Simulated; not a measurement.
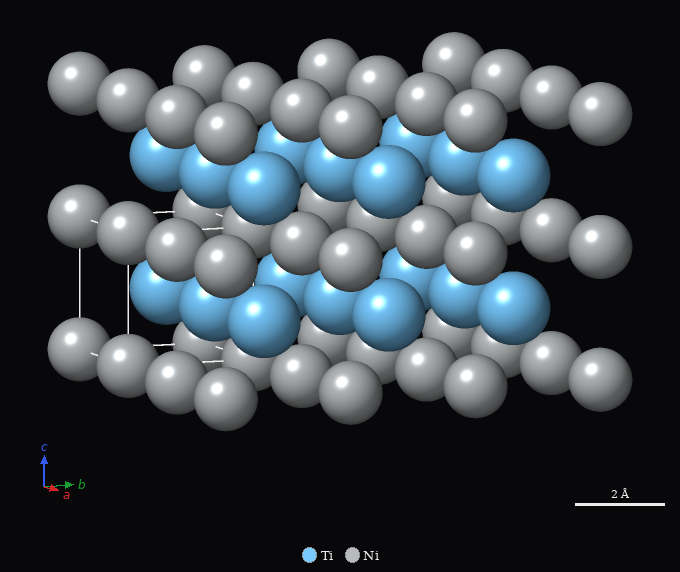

**Figure 1.** The input geometry (spheres-only view of the cell of the calculation, repeated 3 × 3 × 2, seen slightly off an axis). An atom can appear more than once, as a periodic image.

# TiNi: single-point calculation

System: TiNi (Pm-3m, 2 atoms in the cell).
Method: DFT r2SCAN, scalar-relativistic, plane waves, PAW, spin-polarised.

The structure derives from an entry of the Crystallography Open Database.

The program's output
```
Engine: dft, aarch64-unknown-linux-gnu
Pseudopotentials: kind: paw
Pseudopotential: Ti, paw, valence charge 12, recommended cutoff 500 eV (meta_gga), Ti.paw
Pseudopotential: Ni, paw, valence charge 18, recommended cutoff 500 eV (meta_gga), Ni.paw
Functional definition: r2SCAN
  parameter k0 = 0.174
  parameter k1 = 0.065
  parameter a1 = 4.9479
  exchange = r2scan_x(k0 = k0, k1 = k1, a1 = a1)
  correlation = r2scan_c
Crystal: 2 atoms, lattice volume = 27.407 Å³
Basis set: ecut = 500 eV, 739 PW (Γ), exchange–correlation on 96×96×96 points (64 copies of the dense FFT grid, shifted against one another)
Bands: 20, of which v1, the nominal top of the filled ones, is band 15 counted from 1 (14 counted from 0)
Symmetry: 48 space group operations
Space group: Pm-3m (ITA 221), of the structure as read, at distance tolerance 3.0e-5 Å
Magnetic group: BNS 221.92 (UNI 1594), of the structure as read, at distance tolerance 3.0e-5 Å
k-points: 165 of 4096
Non-local potential: Ti, projectors of the file, l = 0: 3, l = 1: 2, l = 2: 3, l = 3: 1
Non-local potential: Ni, projectors of the file, l = 0: 3, l = 1: 2, l = 2: 3, l = 3: 1
PAW form: soft (Blöchl's): semilocal exchange-correlation on the pseudo side does not see the compensation charge
PAW frozen core: Ti, regenerated for the run's functional (the file was generated under x = pbe(κ = 0.804, μ = 0.2195149727645171), c = pbe(β = 0.06672455060314922))
PAW frozen core: Ni, regenerated for the run's functional (the file was generated under x = pbe(κ = 0.804, μ = 0.2195149727645171), c = pbe(β = 0.06672455060314922))
PAW one-centre angular grid: Ti, 590 points (default); XC on 160 Gauss nodes
PAW one-centre angular grid: Ni, 590 points (default); XC on 160 Gauss nodes
Initial density: superposition of atomic densities (chi_scale 0.1, normalization cell)
Starting moments: Σ|m| = 0.91 μB on 2 of 2 sites
Initial wavefunctions: pseudopotential atomic-orbital guess
Functional: x = r2scan, c = r2scan; τ floored in thin density (d = 2e-4 eV/Å³)
SCF iter   1: F=—  HF=-8349.705194 eV  |F-HF|=—  |Δ(HF+E_count)|=         —  Δρ=4.60e-2 (↑4.60e-2 ↓2.82e-2)  dr2=1.81e0  dr2_τ=1.60e-2  dr2_m=4.56e-2  M=0.627 μB ∫|m|=0.628 μB  β_m=0.96  ethr=3.10e-3  ⟨swp⟩=3.6  Hψ=24464  notcnv=0
Mixer restart at iter 1: flushing history
preconditioner: auto → none  [metal: Δε(μ)=0.005 eV  Ē_g=5.406 eV  σ=0.150 eV  W_gap=0.02  n_scr=6 (ndim 8)  ℏωp=26.5 eV  f_vac=0.000  D(μ)=2.20/eV (n_scr^D=26)  sad-step TF]
SCF iter   2: F=—  HF=-8349.681545 eV  |F-HF|=—  |Δ(HF+E_count)|=   2.36e-2  Δρ=2.84e-2 (↑2.76e-2 ↓2.84e-2)  dr2=1.26e0  dr2_τ=1.76e-3  dr2_m=7.21e-4  M=0.594 μB ∫|m|=0.600 μB  β_m=1.00  ethr=3.10e-3  ⟨swp⟩=2.0  Hψ=10671  notcnv=0  defer=65  κ⁻¹=1.0e0(r=1)
SCF iter   3: F=—  HF=-8350.064228 eV  |F-HF|=—  |Δ(HF+E_count)|=   3.83e-1  Δρ=1.97e-2 (↑1.62e-2 ↓1.97e-2)  dr2=2.01e-1  dr2_τ=3.73e-3  dr2_m=2.30e-3  M=0.636 μB ∫|m|=0.646 μB  β_m=0.95  ethr=3.10e-3  ⟨swp⟩=3.1  Hψ=12195  notcnv=0  defer=65  κ⁻¹=1.9e-1(r=2)
SCF iter   4: F=—  HF=-8350.123817 eV  |F-HF|=—  |Δ(HF+E_count)|=         —  Δρ=1.55e-2 (↑5.89e-3 ↓1.55e-2)  dr2=5.40e-2  dr2_τ=5.27e-4  dr2_m=1.91e-2  M=0.473 μB ∫|m|=0.488 μB  β_m=1.00  ethr=6.71e-4  ⟨swp⟩=2.4  Hψ=12294  notcnv=0  defer=39
Mixer restart at iter 4: flushing history
SCF iter   5: F=—  HF=-8350.216845 eV  |F-HF|=—  |Δ(HF+E_count)|=   9.30e-2  Δρ=5.40e-3 (↑5.40e-3 ↓4.56e-3)  dr2=7.41e-3  dr2_τ=3.89e-4  dr2_m=2.18e-3  M=0.417 μB ∫|m|=0.432 μB  β_m=1.00  ethr=1.80e-4  ⟨swp⟩=2.0  Hψ=11912  notcnv=0  defer=39  κ⁻¹=1.0e0(r=1)
SCF iter   6: F=—  HF=-8350.253792 eV  |F-HF|=—  |Δ(HF+E_count)|=   3.69e-2  Δρ=8.27e-3 (↑2.61e-3 ↓8.27e-3)  dr2=1.92e-2  dr2_τ=1.29e-4  dr2_m=3.63e-3  M=0.354 μB ∫|m|=0.368 μB  β_m=1.00  ethr=2.47e-5  ⟨swp⟩=2.8  Hψ=14792  notcnv=0  defer=23  κ⁻¹=4.1e-2(r=2)
SCF iter   7: F=—  HF=-8350.307029 eV  |F-HF|=—  |Δ(HF+E_count)|=   5.32e-2  Δρ=4.11e-3 (↑1.17e-3 ↓4.11e-3)  dr2=3.31e-3  dr2_τ=3.14e-5  dr2_m=1.18e-3  M=0.263 μB ∫|m|=0.277 μB  β_m=1.00  ethr=2.47e-5  ⟨swp⟩=2.1  Hψ=12745  notcnv=0  defer=23  κ⁻¹=4.4e-3(r=3)
SCF iter   8: F=—  HF=-8350.323031 eV  |F-HF|=—  |Δ(HF+E_count)|=   1.60e-2  Δρ=3.13e-3 (↑1.13e-3 ↓3.13e-3)  dr2=1.50e-3  dr2_τ=1.66e-5  dr2_m=8.51e-4  M=0.207 μB ∫|m|=0.220 μB  β_m=1.00  ethr=1.10e-5  ⟨swp⟩=2.1  Hψ=9804  notcnv=0  defer=22  κ⁻¹=3.5e-4(r=4)
SCF iter   9: F=—  HF=-8350.335797 eV  |F-HF|=—  |Δ(HF+E_count)|=   1.28e-2  Δρ=1.26e-3 (↑9.42e-4 ↓1.26e-3)  dr2=8.35e-5  dr2_τ=4.85e-6  dr2_m=2.78e-4  M=0.103 μB ∫|m|=0.111 μB  β_m=1.00  ethr=5.01e-6  ⟨swp⟩=2.0  Hψ=11900  notcnv=0  defer=22  κ⁻¹=3.3e-5(r=5)
SCF iter  10: F=—  HF=-8350.338296 eV  |F-HF|=—  |Δ(HF+E_count)|=   2.50e-3  Δρ=5.18e-4 (↑5.18e-4 ↓3.35e-4)  dr2=6.06e-5  dr2_τ=1.38e-6  dr2_m=2.64e-5  M=0.047 μB ∫|m|=0.052 μB  β_m=1.00  ethr=2.78e-7  ⟨swp⟩=2.4  Hψ=12821  notcnv=0  defer=22  κ⁻¹=2.1e-5(r=6)
SCF iter  11: F=—  HF=-8350.339778 eV  |F-HF|=—  |Δ(HF+E_count)|=   1.48e-3  Δρ=5.46e-4 (↑5.46e-4 ↓4.07e-4)  dr2=8.80e-6  dr2_τ=4.18e-7  dr2_m=5.59e-5  M=0.023 μB ∫|m|=0.026 μB  β_m=1.00  ethr=2.02e-7  ⟨swp⟩=2.0  Hψ=11665  notcnv=0  defer=22  κ⁻¹=3.9e-6(r=7)
SCF iter  12: F=—  HF=-8350.339937 eV  |F-HF|=—  |Δ(HF+E_count)|=   1.59e-4  Δρ=1.95e-4 (↑1.95e-4 ↓7.15e-5)  dr2=9.11e-6  dr2_τ=4.76e-8  dr2_m=3.16e-6  M=0.011 μB ∫|m|=0.014 μB  β_m=1.00  ethr=2.93e-8  ⟨swp⟩=2.2  Hψ=11852  notcnv=0  defer=22  κ⁻¹=2.9e-6(r=8)
SCF iter  13: F=—  HF=-8350.340127 eV  |F-HF|=—  |Δ(HF+E_count)|=   1.90e-4  Δρ=7.55e-5 (↑7.55e-5 ↓7.00e-5)  dr2=5.87e-6  dr2_τ=2.94e-8  dr2_m=1.18e-7  M=0.002 μB ∫|m|=0.006 μB  β_m=1.00  ethr=2.93e-8  ⟨swp⟩=2.1  Hψ=11692  notcnv=0  defer=22  κ⁻¹=1.8e-6(r=8)
SCF iter  14: F=—  HF=-8350.340169 eV  |F-HF|=—  |Δ(HF+E_count)|=   4.15e-5  Δρ=5.13e-5 (↑5.13e-5 ↓3.30e-5)  dr2=8.08e-8  dr2_τ=2.07e-9  dr2_m=4.42e-7  M=0.005 μB ∫|m|=0.005 μB  β_m=1.00  ethr=1.96e-8  ⟨swp⟩=2.1  Hψ=11851  notcnv=0  defer=6  κ⁻¹=2.0e-6(r=8)
SCF iter  15: F=—  HF=-8350.340188 eV  |F-HF|=—  |Δ(HF+E_count)|=   1.95e-5  Δρ=4.37e-5 (↑4.37e-5 ↓1.66e-5)  dr2=1.82e-7  dr2_τ=1.40e-9  dr2_m=2.25e-7  M=0.003 μB ∫|m|=0.004 μB  β_m=1.00  ethr=2.69e-10  ⟨swp⟩=3.0  Hψ=15876  notcnv=0  defer=4  κ⁻¹=2.9e-6(r=8)
SCF iter  16: F=—  HF=-8350.340202 eV  |F-HF|=—  |Δ(HF+E_count)|=   1.38e-5  Δρ=2.43e-5 (↑1.27e-5 ↓2.43e-5)  dr2=2.25e-7  dr2_τ=1.25e-9  dr2_m=2.97e-8  M=0.001 μB ∫|m|=0.001 μB  β_m=1.00  ethr=2.69e-10  ⟨swp⟩=3.0  Hψ=16482  notcnv=0  defer=4  κ⁻¹=1.4e-6(r=8)
SCF iter  17: F=—  HF=-8350.340202 eV  |F-HF|=—  |Δ(HF+E_count)|=   1.75e-7  Δρ=9.64e-6 (↑9.64e-6 ↓5.07e-6)  dr2=5.61e-9  dr2_τ=9.89e-11  dr2_m=1.24e-8  M=0.002 μB ∫|m|=0.002 μB  β_m=1.00  ethr=2.69e-10  ⟨swp⟩=2.0  Hψ=10860  notcnv=0  defer=3  κ⁻¹=8.5e-7(r=8)
SCF iter  18: F=—  HF=-8350.340203 eV  |F-HF|=—  |Δ(HF+E_count)|=   5.63e-7  Δρ=3.53e-6 (↑2.24e-6 ↓3.53e-6)  dr2=1.05e-9  dr2_τ=9.08e-11  dr2_m=1.52e-9  M=0.001 μB ∫|m|=0.001 μB  β_m=1.00  ethr=1.87e-11  ⟨swp⟩=3.0  Hψ=16050  notcnv=0  defer=3  κ⁻¹=1.8e-6(r=8)
SCF iter  19: F=—  HF=-8350.340203 eV  |F-HF|=—  |Δ(HF+E_count)|=   4.29e-8  Δρ=3.55e-6 (↑2.81e-6 ↓3.55e-6)  dr2=2.74e-9  dr2_τ=8.17e-11  dr2_m=1.55e-9  M=0.001 μB ∫|m|=0.001 μB  β_m=1.00  ethr=3.49e-12  ⟨swp⟩=2.0  Hψ=11750  notcnv=0  defer=3  κ⁻¹=3.8e-7(r=8)
SCF iter  20: F=—  HF=-8350.340203 eV  |F-HF|=—  |Δ(HF+E_count)|=   4.72e-8  Δρ=2.06e-6 (↑2.06e-6 ↓1.79e-6)  dr2=4.79e-10  dr2_τ=2.16e-11  dr2_m=4.36e-10  M=0.000 μB ∫|m|=0.000 μB  β_m=1.00  ethr=3.49e-12  ⟨swp⟩=2.9  Hψ=12472  notcnv=0  defer=3  κ⁻¹=2.4e-6(r=8)
SCF iter  21: F=—  HF=-8350.340203 eV  |F-HF|=—  |Δ(HF+E_count)|=   1.29e-9  Δρ=3.01e-6 (↑3.01e-6 ↓9.86e-7)  dr2=1.10e-9  dr2_τ=4.96e-12  dr2_m=8.73e-10  M=-0.000 μB ∫|m|=0.000 μB  β_m=1.00  ethr=1.60e-12  ⟨swp⟩=3.0  Hψ=16652  notcnv=0  defer=3  κ⁻¹=4.8e-6(r=8)
SCF iter  22: F=—  HF=-8350.340203 eV  |F-HF|=—  |Δ(HF+E_count)|=   3.58e-8  Δρ=2.79e-7 (↑1.28e-7 ↓2.79e-7)  dr2=1.35e-11  dr2_τ=4.88e-13  dr2_m=5.18e-12  M=0.000 μB ∫|m|=0.000 μB  β_m=1.00  ethr=1.60e-12  ⟨swp⟩=3.0  Hψ=16270  notcnv=0  defer=3  κ⁻¹=1.1e-5(r=8)
SCF iter  23: F=-8350.340203 eV  HF=-8350.340203 eV  |F-HF|=5.88e-10  |Δ(HF+E_count)|=  4.13e-10  Δρ=1.01e-6 (↑1.01e-6 ↓9.75e-7)  dr2=8.44e-10  dr2_τ=3.17e-12  dr2_m=2.90e-11  M=0.000 μB ∫|m|=0.000 μB  ethr=1.00e-12  ⟨swp⟩=4.9  Hψ=32003  notcnv=0
SCF 1 converged in 23 iterations: F = -8350.340203 eV  dr2 = 8.44e-10
  greatest PAW one-centre occupation: 1.001 electrons in one spin orbital (limit 2), on the Ni atom at site 1 (counted from 0), in its partial waves of l = 1
```

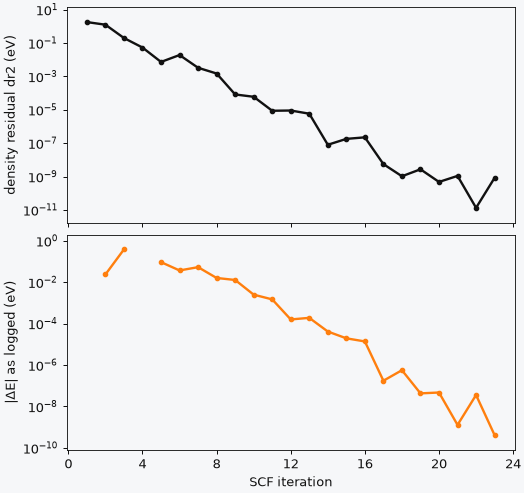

**Figure 2.** Convergence of the self-consistent field: density residual dr2 and size of the energy change against the SCF iteration. The residual falls unevenly and jumps up by a factor of two or more 5 times on the way down.

```
WARN: the starting moments were not kept: the SCF closed with an absolute magnetisation of 9.5e-6 μB, where they sum to 0.91 μB in size (2 sites). That is at most 0.1 of that sum. Measured as dr2_m measures the in/out step, that magnetisation stands 1.1e-10 eV from none, at or under the dr2_threshold of 1.0e-7 eV: it is no larger than a step whose dr2_m would equal this threshold. The system may hold no moment; this SCF shows only that its start led to no more than that. To try another start: raise the starting moments (crystal.atoms[].spin, magnetization.per_species, magnetization.initial_magnetization, or on a non-collinear deck that types none of these the spinor_matrix: blocks that start its atoms; where the total moment is fixed, keep their sum and leave initial_magnetization as it is; typed ones take the place of any that the run laid by itself, positive ones on a crystal's lanthanoids without a Hubbard term where scf.initial_density.shell_occupations: [] is typed) or, if the notice of its spin-set hold's release reads "site moments contracting" or "site moments show no strong build", lengthen the hold (scf.mixing.spin_hold: { on: { confirm: 4 } }). Each may lead to a state that holds a moment. A second SCF, from the converged charge density, with the starting moments and any scf.initial_density.shell_occupations laid on it anew, would have followed, and was not run: the deck does not ask for one (magnetization.retry_lost_moments is false, the default). To let it run, set magnetization.retry_lost_moments: true and run the deck again, where that key's refused combinations let it; where memory then withholds it, that run's warning says so.
this state was not tested for a lower state beside it, because the mixer in use, unlike msr1, does not test its closes by its own steps (another_mixer; see scf.mixing.algorithm and scf.lower_state_search)
SCF converged after 23 iterations
Magnetization: 0.0000 μB (15.0000 up, 15.0000 down)
Absolute magnetization: 0.0000 μB (∫|ρ↑−ρ↓|, with the PAW one-centre terms)
Spin contamination: 0.0000 ħ² per cell (⟨S²⟩ above its minimum at these occupations)
Per-site moments (μB) at R_I (Å): [(-1.1623834671166912e-6, 1.077064969369159), (6.153102919420269e-6, 1.077064969369159)]
Free energy (F): -8350.340203 eV
Harris-Foulkes:  -8350.340203 eV  (|F-HF|=5.88e-10)
Internal energy: -8350.314254 eV  (E = F + TS)
E sigma→0 (E₀):  -8350.327228 eV
Entropy (-TS):   -0.025949 eV (-12.975 meV/atom)
Fermi energy:    15.915378 eV
--- Per-component energies (eV) ---
  E_band       = -498.341958
  E_kinetic    = 554.869121
  E_local      = -4632.257917  (includes V_loc(G=0)·N_el)
  E_nonlocal   = 644.731157
  E_hartree    = 1952.805995
  E_xc         = -172.168529
  E_vxc        = -250.877848  (∫ρ·V_xc dr)
  E_paw        = -2699.531100  (= ΣΔE_a)
  E_vpaw       = -738.551550  (= ΣTr[D̂ρ^β])
  E_aug_tail   = 0.000311  (compensation charges beyond the density's cutoff)
  E_vtau       = 18.134752  (kinetic-family band-sum trace: ∫τ·v_τ [+ j·A + Jᵃ·Aᵃ] dr)
  E_ewald      = -3998.209765
  E_core_change = -0.553526  (= ΣΔE_core)
  E_smearing   = -0.025949  (= −TS)
  E_closure    = 0.000000  (closes the sum)
  Σ components = -8350.340203   (vs F -8350.340203, Δ=0.00e0)
--- Forces (eV/Å), atoms counted from 1 ---
  atom   1  Ti     0.00000000    -0.00000000     0.00000000
  atom   2  Ni     0.00000000    -0.00000000    -0.00000000
  max |Σ_I F_I| component: 3.06e-29 eV/Å
--- Stress (GPa, compression-positive) ---
       -4.378716      -0.000000       0.000000
        0.000000      -4.378716       0.000000
        0.000000       0.000000      -4.378716
  P = ⅓ Tr σ = -4.3787 GPa (-43.787 kbar)
--- Band table (eV; the first three rows and the last of 330) ---
  k-point 0 ↑: bands = ["-91.2307", "-50.1354", "-50.1354", "-50.1354", "-43.7792", "-18.8198", "-18.8198", "-18.8198", "7.6837", "11.9810", "11.9810", "13.9017", "13.9017", "13.9017", "16.4260", "16.4260", "18.5174", "18.5174", "18.5174", "24.7440"]
  k-point 1 ↑: bands = ["-91.2307", "-50.1360", "-50.1354", "-50.1354", "-43.7780", "-18.8306", "-18.8190", "-18.8190", "7.7622", "12.0110", "12.0127", "13.8957", "13.8957", "13.9123", "16.3944", "16.4376", "18.4138", "18.4138", "18.5051", "24.3298"]
  k-point 2 ↑: bands = ["-91.2306", "-50.1376", "-50.1352", "-50.1352", "-43.7747", "-18.8612", "-18.8167", "-18.8167", "7.9947", "12.0944", "12.1060", "13.8790", "13.8790", "13.9426", "16.3009", "16.4622", "18.1406", "18.1406", "18.4698", "23.3545"]
  k-point 164 ↓: bands = ["-91.2285", "-50.1465", "-50.1465", "-50.1465", "-43.6975", "-19.0258", "-19.0258", "-19.0258", "13.0093", "13.0093", "13.0093", "13.6657", "13.6657", "13.6657", "14.6540", "14.6540", "19.1143", "19.1143", "22.2649", "23.9815"]
--- Löwdin populations: 2 sites ---
  site symbol       q [e]    m [muB]
     0     Ti     11.7938    -0.0000
     1     Ni     17.8049     0.0000
  spilling = 0.013377 (of n_electrons = 30.000000)
```

File populations.tsv
```
# site	symbol	l	j	q_up	q_dn
# orbitals = lowdin
# n_electrons = 30.000000
# spilling = 0.013377
0	Ti	0_3S	-	0.969449	0.969449
0	Ti	0_4S	-	0.479657	0.479657
0	Ti	1_3P	-	2.996900	2.996900
0	Ti	2_3D	-	1.450888	1.450890
1	Ni	0_3S	-	0.995861	0.995861
1	Ni	0_4S	-	0.484392	0.484392
1	Ni	1_3P	-	2.997686	2.997686
1	Ni	2_3D	-	4.424521	4.424515
```

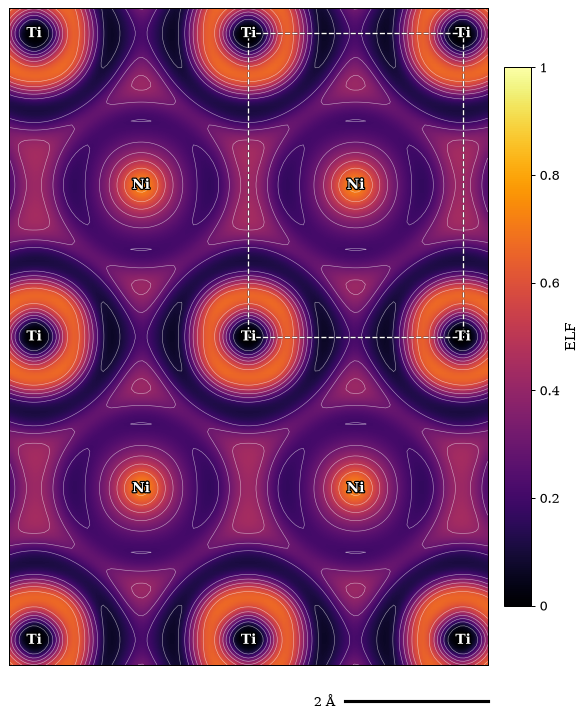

**Figure 3.** ELF on the (011) plane of the conventional cell. The section cuts through Ti and Ni sites. Ti–Ni (2.61 Å): the ELF is about 0.25 at the midpoint (no localised pair between them). The strong features right at Ti and Ni lie inside the PAW spheres (semicore, d or f shells) and say nothing about bonding. The plotted fields are those of the smooth pseudo-waves, so they aren't physical inside the PAW spheres.

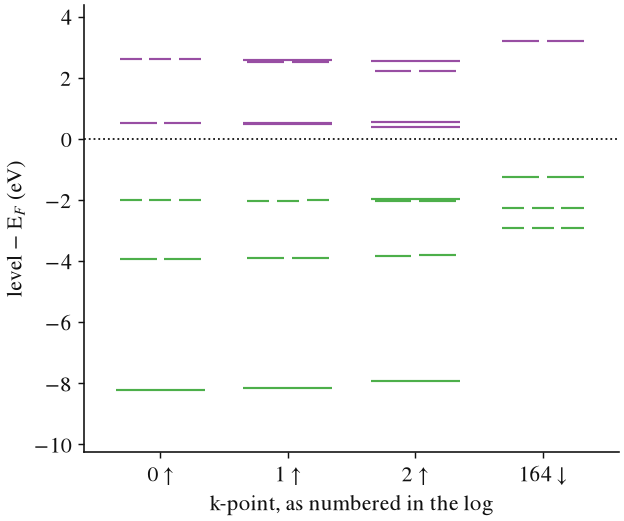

**Figure 4.** Kohn–Sham levels near the Fermi level (dotted) at the few k-points that the log prints; levels within 0.02 eV of each other stand side by side. The system is metallic on the full mesh.

The run was set up as follows.

Input file
```yaml
crystal:
  lattice:
    - [3.015, 0.0, 0.0]
    - [0.0, 3.015, 0.0]
    - [0.0, 0.0, 3.015]
  atoms:
    - { symbol: Ti, position: [0.5, 0.5, 0.5], spin: 0.51 }
    - { symbol: Ni, position: [0.0, 0.0, 0.0], spin: 0.4 }
basis:
  ecutwfc: 500
kpoints:
  mp_grid: { grid: [16, 16, 16] }
hamiltonian:
  xc: r2scan
scf:
  occupations: { method: gaussian, width: 0.15 }
output:
  forces: true
  stress: true
  eigenvalues: true
  populations: true
  write_density: true
  write_potential: true
  elf: true
  volumetric_format: npy
magnetization:
  spin_polarized: true
```

Command:
```bash
dft run input.yaml --threads 1 --pin off --max-ram 2560MiB --backend cpu --events-out ev --progress --plain --runs-dir out
```

Results in brief

| quantity | value |
| --- | --- |
| outcome | converged |
| space group (tolerance 0.01 Å) | Pm-3m (221) |
| electrons treated | 30 |
| free energy | −8350.3402 eV |
| Fermi energy | 15.915 eV |
| gap on the k-point mesh | none (metallic) |
| net moment of the cell | 0.00 μB |
| integrated absolute moment | 0.00 μB |
| pressure | −4.38 GPa |
| largest force (length of the vector) | under 0.001 eV/Å |
| hardware | 1 thread of Arm Neoverse V1, 24 GiB of memory available, shared host |
| wall time | 71 s |
| peak memory | 0.53 GiB |

Notes

The electronic state found may not be the lowest one. Warnings of the run: starting moments were lost or changed; no lower state was ruled out.
